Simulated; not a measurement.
System: AlN, space group F-43m (No. 216).

Structure:
```xyz
2
Lattice="0.0000 2.1840 2.1840 2.1840 0.0000 2.1840 2.1840 2.1840 0.0000" Properties=species:S:1:pos:R:3 pbc="T T T"
Al    0.0000    0.0000    0.0000
N     3.2760    3.2760    3.2760
```

How it was computed, with an electronic-structure code: all atoms of one element of a crystal moved along a line, all else fixed, by plane-wave density functional theory with PAW datasets, free energies less that of the undisturbed cell; scalar-relativistic. Level: r2SCAN, no spin polarisation.

wave cutoff 500 eV; k mesh 10×10×10; occupations Gaussian; smearing width 0.05 eV; k shift (0, 0, 0) (mesh steps); start as given; moved element Al; direction (−0.5774, −0.5774, −0.5774) (Cartesian unit vector).

What does the calculation give for the energy change and force along the direction (sum over moved atoms) against displacement? The displacement takes the values −0.3000, −0.2250, −0.1500, −0.0750, 0.0000, 0.0750, 0.1500, 0.2250, 0.2625, 0.3000 Å.

The energy rises on both sides of the starting structure, which is therefore the lowest of these points. The energy change is 0.42 eV/cell at displacement −0.3000 Å and 1.10 eV/cell at 0.3000 Å; the lowest computed point is at displacement 0.0000 Å (0.00 eV/cell), in a single well. The force along the direction (sum over moved atoms) falls from 2.1 eV/Å at displacement −0.3000 Å to −9.3 eV/Å at 0.3000 Å, and changes sign near 0.000 Å. The harmonic force constant k (E = k x²/2 near the start) is 15 eV/Å².

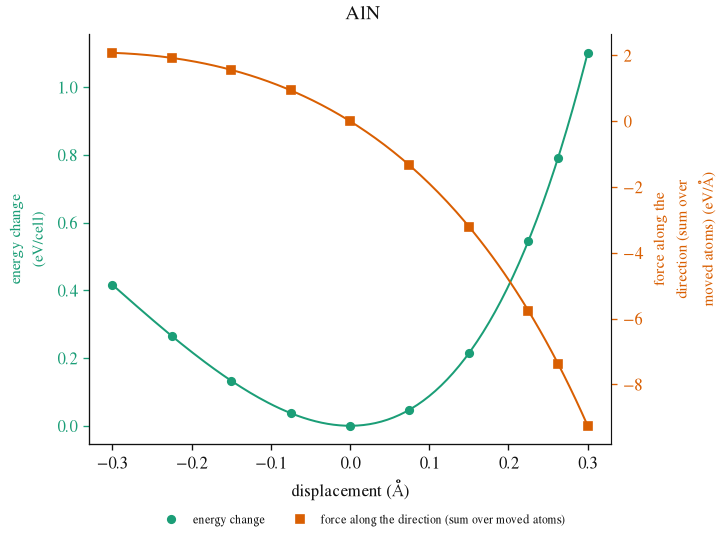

Note: reference crystal is not relaxed.

Timing: 10 of the runs behind this (r2SCAN single point; inputs of 2 atoms) took 6.4 to 19 s of wall time each (median 15 s), on one thread of AMD EPYC (Zen 3) or Intel Xeon at 2.5 GHz (Skylake/Cascade Lake). Launch command: `dft run input.yaml --threads 1 --pin off --max-ram 2560MiB --backend cpu --events-out ev --progress --plain --runs-dir out`. The hosts were shared with other jobs. The program was a development build.
